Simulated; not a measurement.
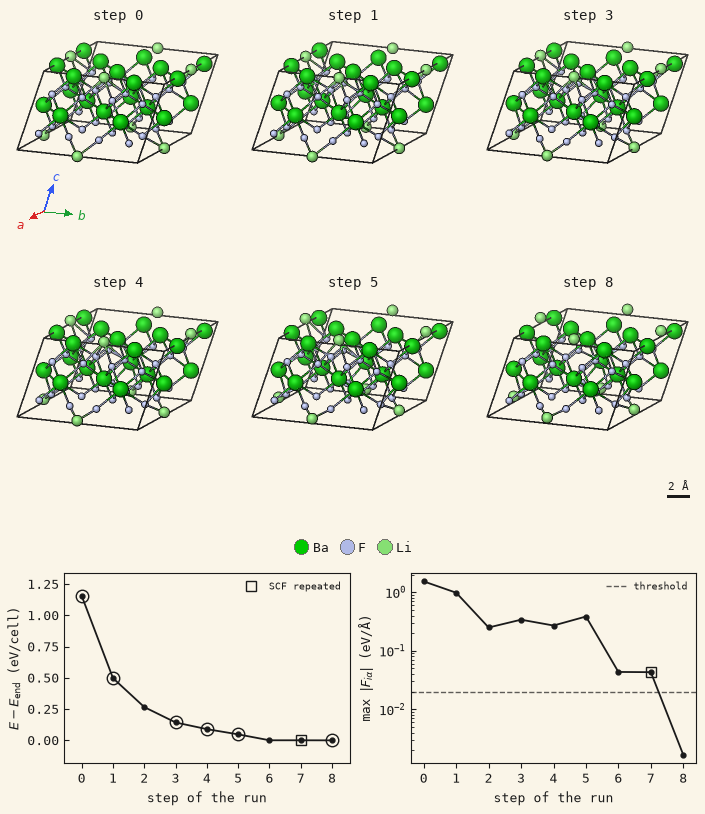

Frames of a relaxation of a defect cell of composition Ba8LiF16 (cell charge +1), marked on the history of the run. A ball-and-stick model of the conventional cell (2 times the calculation's cell) (origin shifted), seen slightly off an axis. Lengths and directions refer to the drawn axes.

Case: Li interstitial, charge +1, atoms relaxed.

Level of theory: DFT PBE, scalar-relativistic, plane waves, PAW. Settings: plane-wave cutoff 420 eV; k-point mesh 2 × 2 × 2; occupations gaussian; smearing width 0.02 eV; no spin polarisation; atoms relaxed in a fixed cell; force threshold 0.02 eV/Å; at most 60 steps.

Question: What happens along the run?

Answer: The largest move is that of the Li atom, 0.57 Å roughly along [1 0 2]. Largest moves by element: Li 0.57 Å, F 0.33 Å, Ba 0.30 Å. The cell stays as it was. Some distances before and after: F–Li 2.661 → 2.040 Å, F–Li 2.645 → 2.032 Å, Ba–Li 3.282 → 3.887 Å, F–Li 2.586 → 2.033 Å. Bond angles that change, for instance: Ba–F–Ba 109.5° → 99.9°, Ba–F–Ba 109.5° → 118.1°, Ba–F–Ba 109.5° → 101.9°. After 7 accepted moves (8 points after the start) the energy has fallen by 1.156 eV per cell of the calculation. The largest force component goes from 1.5 to 0.0017 eV/Å. 1 step only repeated the SCF at the same geometry. Cost: 95 s on 4 threads of Arm Neoverse V1, with other jobs on the host, peak memory 1.6 GiB. From step 0 to 1: a Ba atom moves most (0.19 Å), energy −0.658 eV per cell of the calculation. From step 1 to 3: an F atom moves most (0.14 Å), energy −0.354 eV per cell of the calculation. From step 3 to 4: the Li atom moves most (0.19 Å), energy −53.5 meV per cell of the calculation. From step 4 to 5: the Li atom moves most (0.20 Å), energy −41.7 meV per cell of the calculation. From step 5 to 8: Ba and Li atoms move most (0.09 Å), energy −47.9 meV per cell of the calculation.

```csv
step,"E − E(0), meV/atom","largest force component, eV/Å",note
0,0.00,1.5265,
1,-26.33,0.9788,
2,-35.59,0.2498,
3,-40.51,0.3394,
4,-42.65,0.2699,
5,-44.32,0.3843,
6,-46.21,0.0436,
7,-46.21,0.0432,"same geometry, SCF repeated"
8,-46.24,0.0017,
```

Limits of the set-up: the cell is charged, on a uniform background, and energies carry no finite-size correction.
